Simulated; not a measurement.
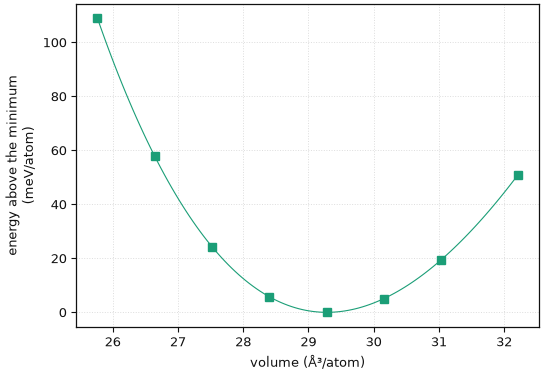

Plotted: energy above the minimum against volume.

Computed with an electronic-structure code: third-order Birch-Murnaghan fit to density functional energies at scaled volumes of the given relaxed cell, shape and atoms relaxed at each volume; energies count from the fitted minimum; plane waves with PAW datasets, Γ-centred k mesh. Level: r2SCAN, no spin polarisation.

For which of these solids was it computed?
A. SrC₂, I4/mmm (No. 139)
B. LiHS, Ama2 (No. 40)
C. YTe, Fm-3m (No. 225)

C, YTe: energy above the minimum from 0.0 meV/atom to 108.9 meV/atom, V0 29.28 Å³/atom, B0 65.9 GPa. The others give: SrC₂, energy above the minimum from 0.0 meV/atom to 54.9 meV/atom, V0 19.08 Å³/atom, B0 50.8 GPa; LiHS, energy above the minimum from 0.0 meV/atom to 20.1 meV/atom, V0 15.73 Å³/atom, B0 22.8 GPa.

Run times: 24 of the runs behind this (inputs of 2 to 6 atoms) took 9.6 s to 1.8 min of wall time each (median 49 s), on one thread of Arm Neoverse V1 or Intel Xeon Platinum 8488C (Sapphire Rapids). The hosts were shared, so the times are rough. The program was a development build.
